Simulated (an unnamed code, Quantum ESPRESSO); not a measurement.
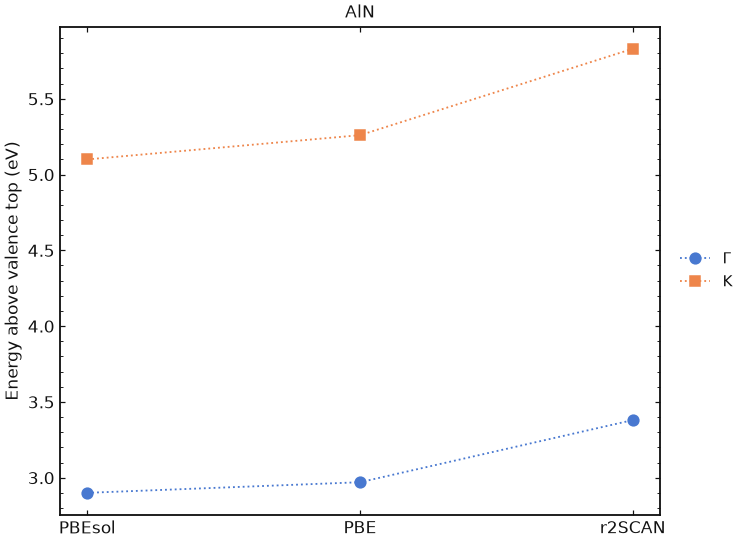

Lowest conduction level at each named k point, counted from the valence-band top at Γ, by several methods on one cell of AlN, space group P6_3/mmc, 4 atoms in the cell; a = 3.356 Å, c = 4.243 Å (hexagonal axes). All runs are without spin-orbit coupling and carry no moments. The cell is at −7 GPa in PBE.

### How do the methods rank at Γ?

From low to high: PBEsol 2.90, PBE 2.97, r2SCAN 3.38 eV.

### Do the methods agree on which of these conduction levels is lowest?

Yes: all put it at Γ.

```csv
method,program,Γ (eV),K (eV)
PBEsol,unnamed-code LAPW,2.90,5.10
PBE,unnamed-code LAPW,2.97,5.26
r2SCAN,Quantum ESPRESSO,3.38,5.83
```

Settings. PBEsol: all-electron LAPW, 9×9×7 k mesh, Fermi-Dirac smearing of 0.05 eV (unnamed code). PBE: all-electron LAPW, 9×9×7 k mesh, Fermi-Dirac smearing of 0.05 eV (unnamed code). r2SCAN: SG15 PBE 1.2, 6×6×5 k mesh, 1197 eV cutoff, Fermi-Dirac smearing of 0.05 eV (Quantum ESPRESSO 7.5).

These are three of the 5 methods that were run on this cell. The runs come from different programs and meshes, which adds differences of its own. LDA, GGA and most meta-GGA functionals understate gaps. The usual form of AlN is wurtzite. r2SCAN: the potentials were made for another functional.

Hardware: 2 threads or MPI ranks of Intel Xeon 6975P-C (Granite Rapids) or Intel Xeon Platinum 8259CL (Skylake/Cascade Lake). The unnamed code was a development build.
